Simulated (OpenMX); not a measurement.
**A series of single points on CuAu**

System: CuAu (2 atoms in the cell).
Method: Kohn-Sham DFT of a periodic cell, PBE, OpenMX 2013 PBE set, no spin polarisation (OpenMX 3.8.5).

The 7 runs differ only in the geometry, by an even scaling of the cell at fixed fractional positions. The structure derives from an entry of the Crystallography Open Database.

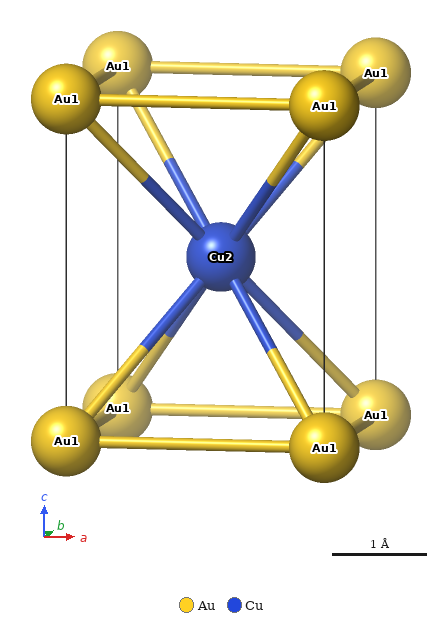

Figure 1. The structure of run 4 (ball-and-stick view of the cell of the calculation, seen slightly off an axis; atoms are numbered from 1 in the order of the input). An atom can appear more than once, as a periodic image.

**Input of run 4**
```
System.CurrrentDirectory             ./
System.Name                          CuAu
DATA.PATH                            ./DFT_DATA13
level.of.stdout                      1
level.of.fileout                     0
Species.Number                       2
<Definition.of.Atomic.Species
  Au  Au7.0-s3p2d2f1         Au_PBE13
  Cu  Cu6.0H-s3p2d2          Cu_PBE13H
Definition.of.Atomic.Species>

Atoms.Number                         2
Atoms.SpeciesAndCoordinates.Unit     FRAC
<Atoms.SpeciesAndCoordinates
    1  Au    0.0000000000    0.0000000000    0.0000000000   8.500  8.500
    2  Cu    0.5000000000    0.5000000000    0.5000000000   9.500  9.500
Atoms.SpeciesAndCoordinates>

Atoms.UnitVectors.Unit               Ang
<Atoms.UnitVectors
     2.8107494552    0.0000000000    0.0000000000
     0.0000000000    2.8107494552    0.0000000000
     0.0000000000    0.0000000000    3.6850000000
Atoms.UnitVectors>

scf.XcType                           GGA-PBE
scf.SpinPolarization                 off
scf.ElectronicTemperature            580.226
scf.energycutoff                     500.0
scf.maxIter                          100
scf.EigenvalueSolver                 band
scf.Kgrid                            9 9 7
scf.Mixing.Type                      rmm-diisk
scf.Init.Mixing.Weight               0.05
scf.Min.Mixing.Weight                0.001
scf.Max.Mixing.Weight                0.3
scf.Mixing.History                   25
scf.Mixing.StartPulay                8
scf.criterion                        1.0e-8
scf.stress.tensor                    on
MD.Type                              nomd
```

Command:
```bash
openmx CuAu.dat -nt 1 > CuAu.std
```

Run 5 has the same physical settings and fractional positions; its lattice vectors (Å) are:
```
   2.829364    0.000000    0.000000
   0.000000    2.829364    0.000000
   0.000000    0.000000    3.709405
```

**Results, with one run withheld**

```tsv
run	volume per atom (Å³)	free energy per atom, from the lowest run given (meV)
1	13.683	78.60
2	13.974	48.39
3	14.265	26.34
4	14.556	11.13
5	14.847	?
6	15.139	0.00
7	15.430	2.13
```

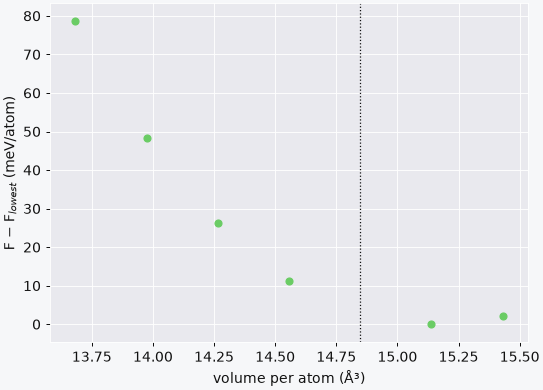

Figure 2. Free energy per atom of the runs given; the dotted line marks run 5.

What should run 5 give?

A cubic polynomial in V^(−2/3) (the Birch–Murnaghan form), fitted to the 6 runs given, misses them by at most 0.15 meV per atom. With x = V^(−2/3) − 0.16828 Å⁻², it reads F = 14.26 + 5851.8 x + 6.0449e+05 x² + 1.7268e+06 x³ (meV per atom). At run 5 it gives 2.73 meV per atom, and the run itself gives 2.57. The fit has its minimum at 15.149 Å³ per atom, where V d²F/dV² gives 145 GPa. Cell shape and fractional positions are held, so this is the stiffness under even scaling; the relaxed bulk modulus wasn't computed.

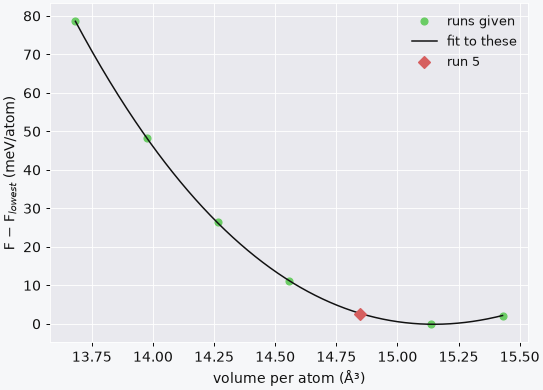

Figure 3. The fit and the withheld run.

**Some lines of the output (run 5)**
```
[...]
  Cell_Volume =    200.391105701430 (Bohr^3)
        Total energy (Hartree) at MD = 1
   kloop=0
   kloop=1
   kloop=283
```

Notes: Spin–orbit coupling is left out, which matters for Au. With a small basis of atomic orbitals these values can differ much from converged plane-wave results.

Timing: 7 timed runs behind this (PBE single point; inputs of 2 atoms) took 97 s to 2 min of wall time each (median 1.9 min), on one thread of Arm Neoverse V2. The hosts were shared with other jobs.
